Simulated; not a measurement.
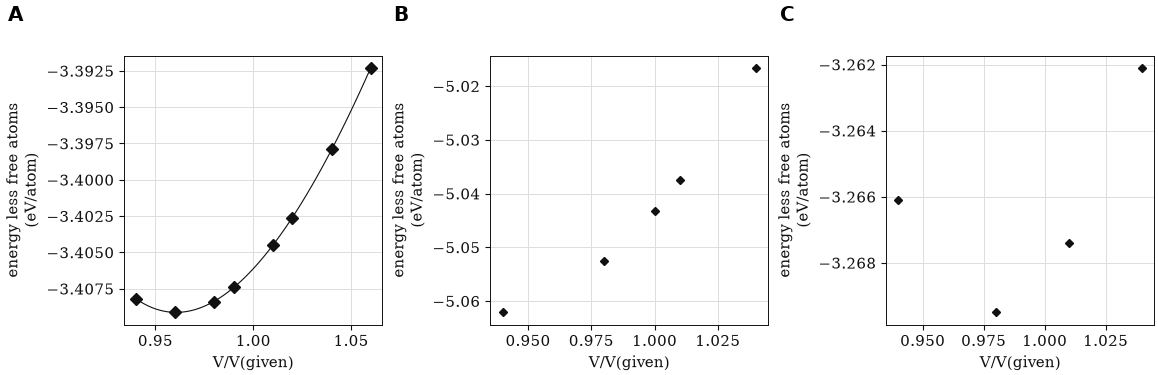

Each panel shows the energy less free atoms against V/V(given) for one of these solids: CsCl, Pm-3m (No. 221), 35.0 Å³/atom; K₂S, Fm-3m (No. 225), 33.6 Å³/atom; La₃In, Pm-3m (No. 221), 32.9 Å³/atom.

Method: periodic Kohn-Sham DFT of a crystal at fixed atoms, scaled to the stated factor times the given cell; pressure positive in compression, energy less spherical unpolarised free atoms. Level: PBEsol.

Q: Which panel belongs to which solid?

A: A is CsCl (energy less free atoms from −3.4091 eV/atom to −3.3923 eV/atom, V0 33.66 Å³/atom, B0 18.6 GPa); B is La₃In (energy less free atoms from −5.0621 eV/atom to −5.0166 eV/atom); C is K₂S (energy less free atoms from −3.2695 eV/atom to −3.2621 eV/atom).

For CsCl, limits of the calculation: no spin-orbit coupling on heavy atoms.

For La₃In, limits of the calculation: no spin-orbit coupling on heavy atoms; the volumes run don't bracket the minimum of the energy, so any equilibrium value is extrapolated.

Timing: 16 timed runs behind this (inputs of 2 to 4 atoms) took 5.4 to 74 s of wall time each (median 8.8 s), on one thread of Arm Neoverse V1. The hosts were shared, and the program was a development build.
